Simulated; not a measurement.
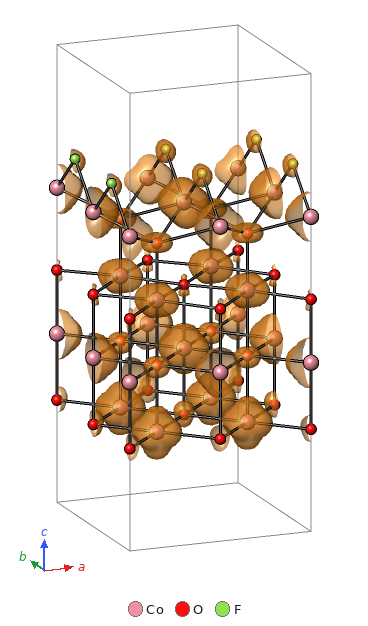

Figure. Co4O4F (slab). Isosurface of the spin density (up minus down) at +0.3 e/Å³ (orange), seen slightly off an axis. Sticks mark near contacts.

Relaxed with some atoms held in place (force components of up to 0.5 eV/Å remain on those); the SCF solution may not be the lowest one; the program warned that another magnetic order may lie lower; spin-polarised.

The calculation used DFT PBEsol, scalar-relativistic, plane waves, PAW.

### Describe the spin distribution.

The spin density sits on Co: +2.6 μB, +2.4 μB, +2.3 μB and +1.1 μB in one cell of 9 atoms, with smaller moments on other sites: O (up to +0.30 μB) and F (up to +0.22 μB): parallel moments (a ferromagnetic arrangement) in this solution. The cell of the calculation (9 atoms) carries 10.3 μB of net spin moment.

Timing: the PBEsol relaxation behind this (9 atoms in its input) needed 22 min on 2 threads of Intel Xeon at 2.5 GHz (Skylake/Cascade Lake), with a peak memory of 1.1 GiB. The host was shared, and the program was a development build.
